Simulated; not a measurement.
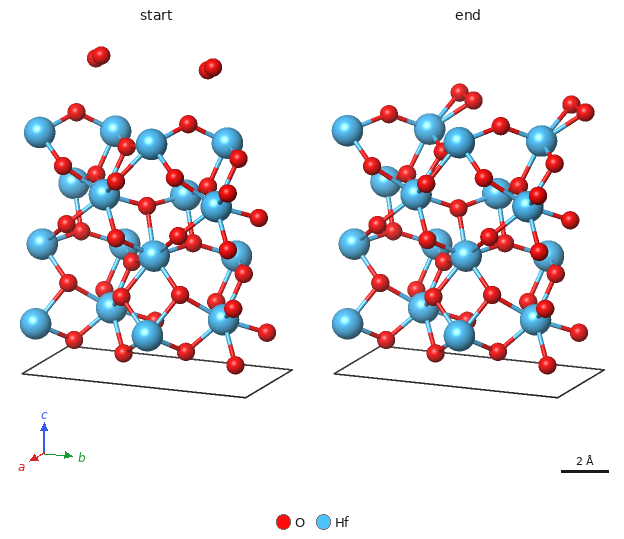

The structure of a slab of composition Hf4O9 (cut from the P2_1/c phase) before (left) and after (right) a constrained relaxation, at one scale.

A ball-and-stick model of the 1 × 2 repeat of the cell, outlined in the plane, without the vacuum (origin shifted), seen slightly off an axis.

Case: 1 O2 a cell, tilted, over a bridge O-Hf site. The slab is the (0 0 1) face of HfO2 with O2 on it. 12 atoms are held fixed.

Theory: DFT PBE+D3(BJ), scalar-relativistic, plane waves, PAW. Settings: plane-wave cutoff 420 eV; k-point mesh 3 × 3 × 1; occupations gaussian; smearing width 0.05 eV; collinear spin; dipole correction; atoms relaxed in a fixed cell; force threshold 0.04 eV/Å; at most 100 steps.

Question: What changed between the two?

Answer: After 31 geometry steps the energy has fallen by 5.581 eV per cell of the calculation. The largest force component left free by the constraints goes from 0.64 to 0.024 eV/Å. An O atom moves most: 3.65 Å at 51° to the normal (−c side). Largest moves by element: O 3.65 Å, Hf 0.21 Å. The cell stays as it was. Near-neighbour distances that change, for instance: Hf–O 5.953 → 2.182 Å, Hf–O 5.482 → 2.211 Å, Hf–O 3.982 → 2.292 Å, Hf–O 3.393 → 2.199 Å. New near contacts form, among them: Hf–O (3.39 → 2.20 Å), Hf–O (3.98 → 2.29 Å), Hf–O (5.48 → 2.21 Å), Hf–O (5.95 → 2.18 Å). Bond angles that change, for instance: O–Hf–O 130.8° → 117.1°, Hf–O–Hf 129.1° → 141.3°, Hf–O–Hf 110.5° → 98.5°. The program noted that the starting moments weren't kept. The run may lie on a higher electronic state than the lowest, so the end point isn't shown to be the ground-state structure. Cost: 35 min on 8 threads of Arm Neoverse V1 (shared host), peak memory 5.5 GiB.

Limits of the set-up: the periodic images lie only 5.1 Å apart, so the values are limited by the cell's size.
